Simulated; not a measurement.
Read the following structure.

```
Sn Se
1.0
     5.89711    0.00000    0.00000
     0.00000    5.89711    0.00000
     0.00000    0.00000    5.89711
Sn Se
4 4
Cartesian
  0.0000 0.0000 0.0000
  0.0000 2.9486 2.9486
  2.9486 0.0000 2.9486
  2.9486 2.9486 0.0000
  2.9486 0.0000 0.0000
  2.9486 2.9486 2.9486
  0.0000 0.0000 2.9486
  0.0000 2.9486 0.0000
```

Q: Describe what this structure looks like.

A: The structure is one of SnSe. It belongs to space group Fm-3m (No. 225) and has a face-centred cubic lattice. It belongs to the family called rock salt (NaCl type). With Z = 4, the cell contains 4 Sn, 4 Se. Each Sn atom is coordinated by six Se in an octahedral arrangement at 2.95 Å. Around each Se lie six Sn in an octahedral arrangement at 2.95 Å. The bonds build a three-dimensional framework.

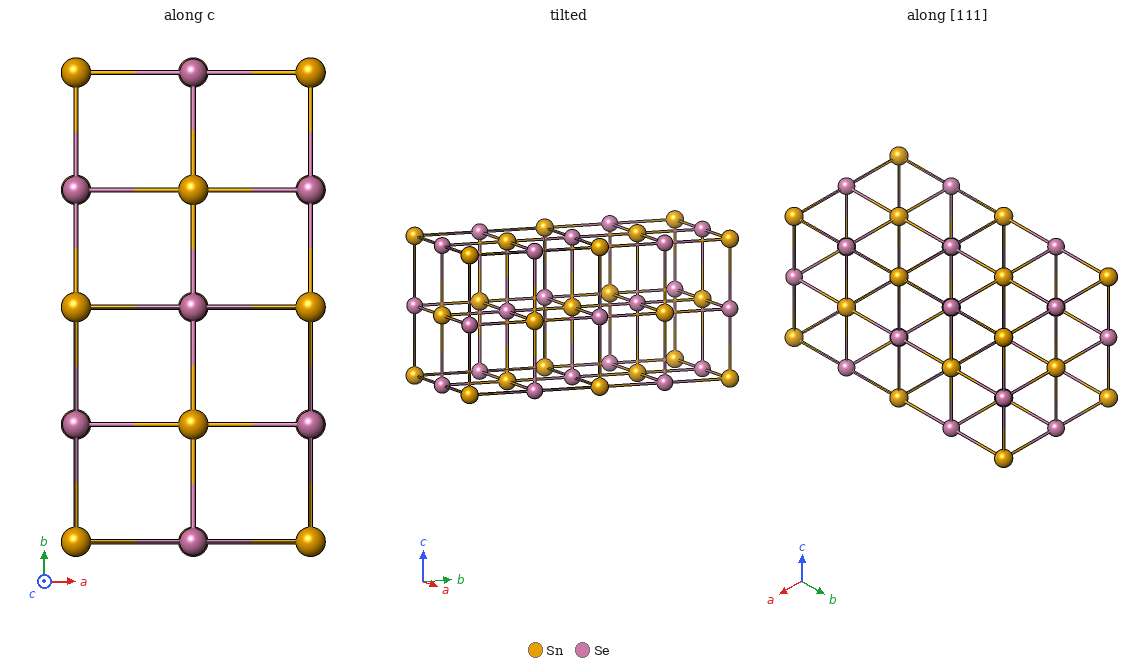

Structure drawing (ball-and-stick), viewed along the c axis, slightly off an axis and along [111]. The structure is repeated 1×2×1 times; solid lines mark one conventional unit cell.

It goes back to a structure as deposited in the Crystallography Open Database. The cell was then strained or its atoms displaced on purpose. The program was used for an electronic-structure calculation on it.

Cost: the run behind this (2 atoms in its input) took 12 s of wall time on one thread of Intel Xeon Platinum 8375C (Ice Lake), with a peak memory of 0.36 GiB. Launch command: `dft run input.yaml --threads 1 --pin off --max-ram 3072MiB --backend cpu --events-out ev --progress --plain --runs-dir out`. The host was shared with other jobs. The program was a development build.
